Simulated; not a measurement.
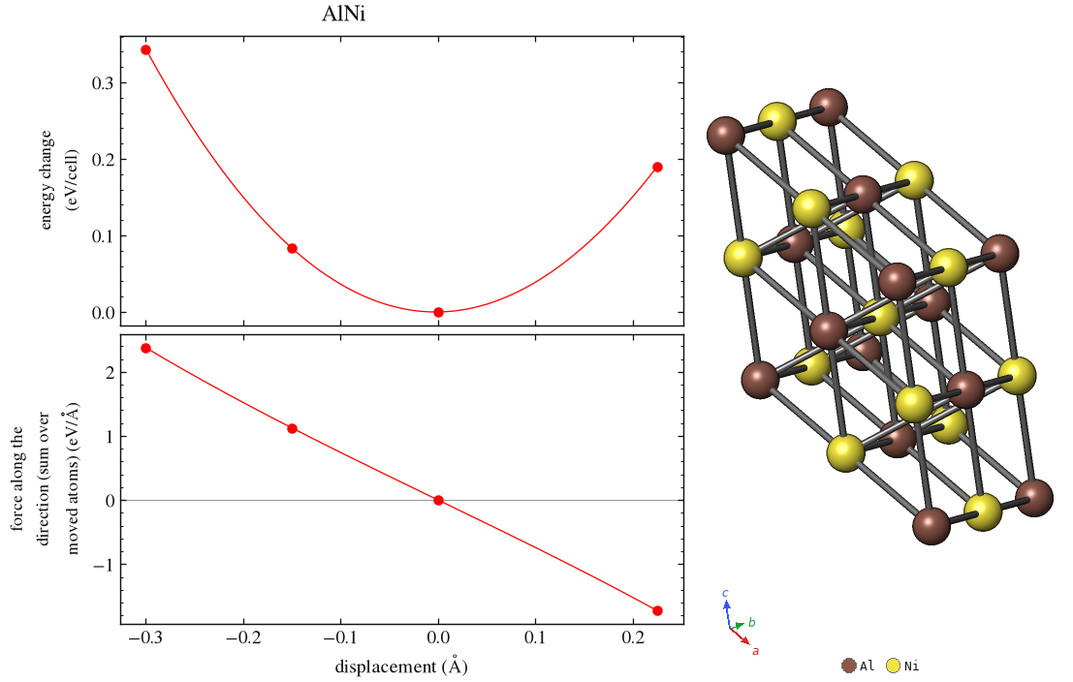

Plotted: energy change and force along the direction (sum over moved atoms) against displacement for AlNi, space group P4/mmm (No. 123). The cell is drawn beside the plot.

Starting cell:
```
CELL_PARAMETERS angstrom
4.04266 0.00000 -2.86941
-4.04266 0.00000 -2.86941
0.00000 4.04270 2.86941
ATOMIC_POSITIONS crystal
Al 0.00000 0.50000 0.50000
Al 0.50000 0.50000 0.00000
Al 0.00000 0.00000 0.00000
Al 0.50000 0.00000 0.50000
Ni 0.00000 0.00000 0.50000
Ni 0.50000 0.00000 0.00000
Ni 0.00000 0.50000 0.00000
Ni 0.50000 0.50000 0.50000
```

Calculation: one atom of a crystal moved along a line, all else fixed, by plane-wave density functional theory with PAW datasets, free energies less that of the undisturbed cell; scalar-relativistic. Level: PBEsol, no spin polarisation.

```json
{"setting": "wave cutoff", "value": "420 eV"}
{"setting": "k mesh", "value": "16×16×16"}
{"setting": "occupations", "value": "Gaussian"}
{"setting": "smearing width", "value": "0.15 eV"}
{"setting": "k shift", "value": "(0, 0, 0) (mesh steps)"}
{"setting": "start", "value": "relaxed"}
{"setting": "moved atom", "value": "5"}
{"setting": "direction", "value": "(0, 0, 1) (Cartesian unit vector)"}
```

Is the starting structure at a minimum along this coordinate?

Answer. Yes: the energy rises on both sides of the starting structure, which is therefore a minimum along this path.

How does the force along the direction (sum over moved atoms) vary with displacement?

Answer. It falls from 2.38 eV/Å at displacement −0.300 Å to −1.73 eV/Å at 0.225 Å, and changes sign near 0.00 Å.

Note: no spin polarisation, a magnetic state may lie lower.

Cost: 4 of the runs behind this (PBEsol single point; inputs of 8 atoms) took 90 s to 2.2 min of wall time each, on one thread of Intel Xeon 6975P-C (Granite Rapids). Launch command: `dft run input.yaml --threads 1 --pin off --max-ram 2560MiB --backend cpu --events-out ev --progress --plain --runs-dir out`. The hosts were shared, so the times are rough. The program was a development build.
